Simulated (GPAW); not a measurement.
# BP (F-43m) in GPAW: equation of state

Aim: energy against volume of BP in PBEsol, for its equilibrium volume and stiffness.

All numbers are computed with GPAW 26.7.0; they aren't measurements. Logs are shortened: lines on timing, memory, paths and dates and some standing lists are left out, and cuts for length are marked. The log counts tension as positive stress, the text compression.

**Experimental background.**

“Equation of state of single-crystal cubic boron phosphide”, 2014, arxiv:1407.1677 reports, for a bulk crystal of BP at 300 K: bulk modulus 179 ± 1 GPa.

The runs below are set against these values where they give the same quantity.

## 1. The structure

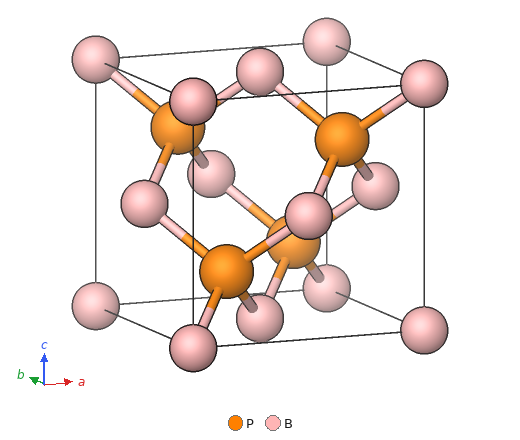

The structure, seen slightly off an axis (phosphorus orange, boron pink).

## 2. Equation of state, PBEsol

The input, run.py:

```python
from ase import Atoms
from ase.eos import EquationOfState
from ase.io import Trajectory
from ase.units import GPa
from gpaw import GPAW, PW, setup_paths

setup_paths.insert(0, '.')

atoms = Atoms(['P', 'B'],
              cell=[[0.0, 2.269, 2.269],
                    [2.269, 0.0, 2.269],
                    [2.269, 2.269, 0.0]],
              scaled_positions=[[0.75, 0.75, 0.75],
                                [0.0, 0.0, 0.0]],
              pbc=True)

traj = Trajectory('eos.traj', 'w')
volumes, energies = [], []
for x in [0.94, 0.96, 0.98, 1.0, 1.02, 1.04, 1.06]:
    a = atoms.copy()
    a.set_cell(atoms.cell * x**(1 / 3), scale_atoms=True)
    calc = GPAW(mode=PW(800),
                xc='PBEsol',
                kpts={'size': (10, 10, 10), 'gamma': True},
                occupations={'name': 'fermi-dirac', 'width': 0.05},
                nbands=11,
                convergence={'density': 1e-05, 'energy': 1e-05},
                maxiter=150,
                txt=f'eos-{x:.2f}.txt')
    a.calc = calc
    energies.append(a.get_potential_energy(force_consistent=True))
    volumes.append(a.get_volume())
    p = -a.get_stress()[:3].mean() / GPa
    calc.write(f'eos-{x:.2f}.gpw')
    traj.write(a)
    print(f'{x:.2f} {volumes[-1]:10.4f} A^3 {energies[-1]:14.6f} eV {p:9.3f} GPa', flush=True)

v0, e0, B = EquationOfState(volumes, energies, eos='birchmurnaghan').fit()
print(f'V0 = {v0:.4f} A^3, E0 = {e0:.6f} eV, B0 = {B / GPa:.2f} GPa')
```

Potentials or basis: PAW data sets generated in the run's folder for this functional, pw.

Started as:

```sh
gpaw-setup -f PBEsol B P
OMP_NUM_THREADS=1 python run.py
```

The log of the run:

```text
__  _  _
 | _ |_)|_||  |
 |__||  | ||/\| - 26.7.0

Input parameters:
  mode=PW(ecut=800.0),
  convergence={'density': 1e-05, 'energy': 1e-05},
  kpts=MonkhorstPack(size=(10, 10, 10), gamma=True),
  maxiter=150,
  nbands=11,
  occupations=Occupations(name='fermi-dirac', width=0.05),
  xc=XC(name='PBEsol')

Diagonalizing LCAO Hamiltonian
Converting LCAO to pw mode

                  P

       B

Atoms  # Å, Bohr magnetons
|   | symbol |        x |        y |        z |    initial magnetic moments |
|---|--------|----------|----------|----------|-----------------------------|
| 0 |      P | 3.334021 | 3.334021 | 3.334021 | ( 0.0000,  0.0000,  0.0000) |
| 1 |      B | 0.000000 | 0.000000 | 0.000000 | ( 0.0000,  0.0000,  0.0000) |

Unit cell  # Å
| periodic |        x |        y |        z |  lengths |    angles |
|----------|----------|----------|----------|----------|-----------|
|      yes | 0.000000 | 2.222681 | 2.222681 | 3.143345 | 60.000000 |
|      yes | 2.222681 | 0.000000 | 2.222681 | 3.143345 | 60.000000 |
|      yes | 2.222681 | 2.222681 | 0.000000 | 3.143345 | 60.000000 |

Number of symmetries: 24
Symmetry operations  # r_c * U_cc + t_c -> r_c
|    | kind |            matrix            |
|----|------|------------------------------|
|  0 |  E   |  1, 0, 0,  0, 1, 0,  0, 0, 1 |
|  1 |  σ   |  1, 0, 0,  0, 0, 1,  0, 1, 0 |
|  2 |  σ   |  1, 0,-1,  0, 1,-1,  0, 0,-1 |
|  3 |  C3  |  1, 0,-1,  0, 0,-1,  0, 1,-1 |
|  4 |  C3  |  1,-1, 0,  0,-1, 1,  0,-1, 0 |
|  5 |  σ   |  1,-1, 0,  0,-1, 0,  0,-1, 1 |
|  6 |  σ   |  0, 1, 0,  1, 0, 0,  0, 0, 1 |
|  7 |  C3  |  0, 1, 0,  0, 0, 1,  1, 0, 0 |
|  8 |  C2  |  0, 1,-1,  1, 0,-1,  0, 0,-1 |
|  9 |  S4  |  0, 1,-1,  0, 0,-1,  1, 0,-1 |
| 10 |  C3  |  0, 0, 1,  1, 0, 0,  0, 1, 0 |
| 11 |  σ   |  0, 0, 1,  0, 1, 0,  1, 0, 0 |
| 12 |  S4  |  0, 0,-1,  1, 0,-1,  0, 1,-1 |
| 13 |  C3  |  0, 0,-1,  0, 1,-1,  1, 0,-1 |
| 14 |  S4  |  0,-1, 1,  1,-1, 0,  0,-1, 0 |
| 15 |  C2  |  0,-1, 1,  0,-1, 0,  1,-1, 0 |
| 16 |  C3  |  0,-1, 0,  1,-1, 0,  0,-1, 1 |
| 17 |  S4  |  0,-1, 0,  0,-1, 1,  1,-1, 0 |
| 18 |  S4  | -1, 1, 0, -1, 0, 1, -1, 0, 0 |
| 19 |  C3  | -1, 1, 0, -1, 0, 0, -1, 0, 1 |
| 20 |  C3  | -1, 0, 1, -1, 1, 0, -1, 0, 0 |
| 21 |  S4  | -1, 0, 1, -1, 0, 0, -1, 1, 0 |
| 22 |  σ   | -1, 0, 0, -1, 1, 0, -1, 0, 1 |
| 23 |  C2  | -1, 0, 0, -1, 0, 1, -1, 1, 0 |

BZ-sampling:
  Number of BZ points: 1000
  Number of IBZ points: 47

  Monkhorst-Pack size: [10, 10, 10]
  Monkhorst-Pack shift: [0.05, 0.05, 0.05]

K-points  # in reciprocal-cell coordinates
|     |                                coordinates |     weight |
|-----|--------------------------------------------|------------|
|   0 | (  0.00000000,   0.00000000,   0.00000000) | 0.00100000 |
|   1 | (  0.10000000,   0.10000000,   0.00000000) | 0.00600000 |
|   2 | (  0.10000000,   0.10000000,   0.10000000) | 0.00800000 |
|   3 | (  0.20000000,   0.10000000,   0.10000000) | 0.01200000 |
|   4 | (  0.20000000,   0.20000000,   0.00000000) | 0.00600000 |
|   5 | (  0.20000000,   0.20000000,   0.10000000) | 0.02400000 |
|   6 | (  0.20000000,   0.20000000,   0.20000000) | 0.00800000 |
|   7 | (  0.30000000,   0.20000000,   0.10000000) | 0.02400000 |
|   8 | (  0.30000000,   0.20000000,   0.20000000) | 0.02400000 |
|   9 | (  0.30000000,   0.30000000,   0.00000000) | 0.00600000 |
| ... |                                            |            |
|  46 | (  0.50000000,   0.50000000,   0.50000000) | 0.00400000 |

Plane wave coefficients: 1158
Cutoff: 800.0 eV

Spin-components: 1 (collinear spins)
Bands:           11
Projectors:      10
Spin-degeneracy: 2
Datatype:        complex128

Parallelization:
  kpt:    1
  domain: 1
  band:   1

Density:
  Valence electrons: 8.0
  Components: 1
  Grid points: [21 21 21]
  Charge: 0.0  # |e|

Potential:
  Grid points: [21 21 21]

species:
  P:
    name:    Phosphorus
    Z:       15.0
    valence: 5
    core:    10
    charge:  0.0  # [|e|]
    compensation charges:
      type: gauss
      rc: 0.30  # [Å]
      lmax: 2
    cutoffs:
      filter: 1.69  # [Å]
      core: 1.81  # [Å]
    projectors
    | kind |    occ | energy [eV] | rcut [Å] |
    |------|--------|-------------|----------|
    |   3s |  2.000 |     -13.916 |    0.953 |
    |   3p |  3.000 |      -5.479 |    0.953 |
    |    s |        |      13.296 |    0.953 |
    |    p |        |      21.732 |    0.953 |
    |    d |        |       0.000 |    0.953 |

    Using partial waves for P as LCAO basis

  B:
    name:    Boron
    Z:       5.0
    valence: 3
    core:    2
    charge:  0.0  # [|e|]
    compensation charges:
      type: gauss
      rc: 0.20  # [Å]
      lmax: 2
    cutoffs:
      filter: 1.14  # [Å]
      core: 1.42  # [Å]
    projectors
    | kind |    occ | energy [eV] | rcut [Å] |
    |------|--------|-------------|----------|
    |   2s |  2.000 |      -9.361 |    0.635 |
    |   2p |  1.000 |      -3.555 |    0.635 |
    |    s |        |      17.850 |    0.635 |
    |    p |        |      23.657 |    0.635 |
    |    d |        |       0.000 |    0.635 |

    Using partial waves for B as LCAO basis

Reference energy: -9952.749089  # eV

eigensolver:
  PPCG
  Converge bands: occupied
  niter=2

density mixing:
  MSR1-Mixer
  Pratt-step length: 0.05
  Maximum mixing coefficient: 0.75
  Old densities: 10
  SVD Regularization: 0.005
  Good broyden scale: 1.0
  Trust region scale: 1.0
  Backstep threshold: 4.0
  History deletion threshold: 6.0
  Fourier metric: weight=20.0, sigma=0.015

occupation numbers:
  Fermi-Dirac:
    width: 0.0500  # eV

poisson solver:
  ecut: 6400.0  # eV

xc functional:
  name: PBEsol with 2 nearest neighbor stencil

convergence criteria:
- Maximum integral of absolute [dens]ity change: 1e-05 electrons / valence electron
- Maximum [total energy] change in last 3 cyles: 1e-05 eV / valence electron
- Maximum integral of absolute [eigenst]ate change: 4e-08 eV^2 / valence electron
maximum number of iterations: 150

SCF iterations
|iter     | |      energy | eigst |  dens |
|---------|-|-------------|-------|-------|
|iter:   1| |  -14.446599 | +0.14 |       |
|iter:   2| |  -14.310474 | -2.13 | -0.68 |
|iter:   3| |  -13.679362 | -1.42 | -0.72 |
|iter:   4| |  -13.670086 | -2.98 | -1.45 |
|iter:   5| |  -13.670076 | -4.08 | -1.96 |
|iter:   6| |  -13.670104c| -5.36 | -2.60 |
|iter:   7| |  -13.670105c| -7.28 | -3.84 |
|iter:   8| |  -13.670105c| -7.65c| -4.42 |
|iter:   9| |  -13.670105c| -8.75c| -5.63c|

Converged in 9 steps
Energy contributions relative to reference atoms: (reference = -9952.749089)

Energy contributions:
  Kinetic:          19.034083
  Coulomb:         -16.013458
  Zero:             -0.027114
  External:          0.000000
  Xc:              -16.663616
  Entropy:          -0.000000
  Spinorbit:         0.000000
  ----------------------------
  Free energy:     -13.670105
  Extrapolated:    -13.670105

dipole moment: (-3.172972, -3.172972, -3.172972)  # |e|*Ang

Fermi level: 9.471
Eigenvalues  # (at kpt = [0.000, 0.000, 0.000])
| band index |      eig [eV] | occ [0-2] |
|------------|---------------|-----------|
|          0 |        -7.088 |     2.000 |
|          1 |         8.964 |     2.000 |
|          2 |         8.964 |     2.000 |
|          3 |         8.964 |     2.000 |
|          4 |        12.430 |     0.000 |
|          5 |        12.430 |     0.000 |
|          6 |        12.430 |     0.000 |
|          7 |        17.285 |     0.000 |
|          8 |        20.703 |     0.000 |
|          9 |        21.133 |     0.000 |
|         10 |        21.134 |     0.000 |

Gap: 1.054 eV
Transition (v -> c):
  (s=0, k=0, n=3, [0.00, 0.00, 0.00]) -> (s=0, k=24, n=4, [0.40, 0.40, 0.00])
Direct/indirect transitions are different
Direct gap: 3.466 eV
Transition at: (s=0, k=0, n=3, [0.00, 0.00, 0.00])

Stress tensor  # eV/Ang^3
|         x |         y |         z |
|-----------|-----------|-----------|
| -0.060191 | -0.000000 |  0.000000 |
| -0.000000 | -0.060191 | -0.000000 |
|  0.000000 | -0.000000 | -0.060191 |

# Writing to eos-0.94.gpw (mode='')
```

It took 1.7 min on 1 thread of Arm Neoverse V1, shared host; peak memory 0.23 GiB.

What came out:

- Equilibrium volume: 11.57 Å³/atom
- Bulk modulus: 170 GPa
- Pressure derivative of the bulk modulus: 3.8

Energy against volume, from the lowest point:
```tsv
volume (Å³/atom)	energy (meV/atom)
10.981	16.72
11.214	5.54
11.448	0.13
11.682	0.00
11.915	4.64
12.149	13.61
12.383	26.52
```

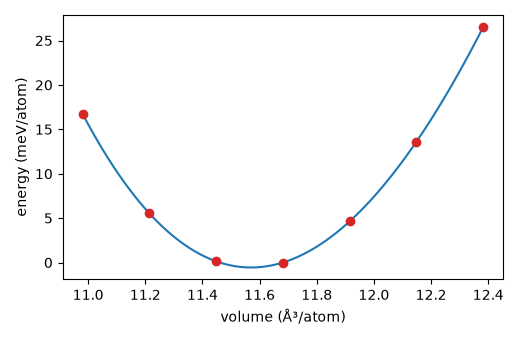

Energy against volume with the fitted curve.

## 3. Comparison with measurements

Step 2. A measured bulk modulus of BP is 179 GPa (300 K; “Equation of state of single-crystal cubic boron phosphide”, 2014, arxiv:1407.1677); the calculated 170 GPa misses it by -5.2 %. 3 values of this kind are on record (173 to 179 GPa); this one was drawn at random among those near their median, those with a stated uncertainty first. The fit is for a static lattice scaled at fixed shape and fixed fractional positions.
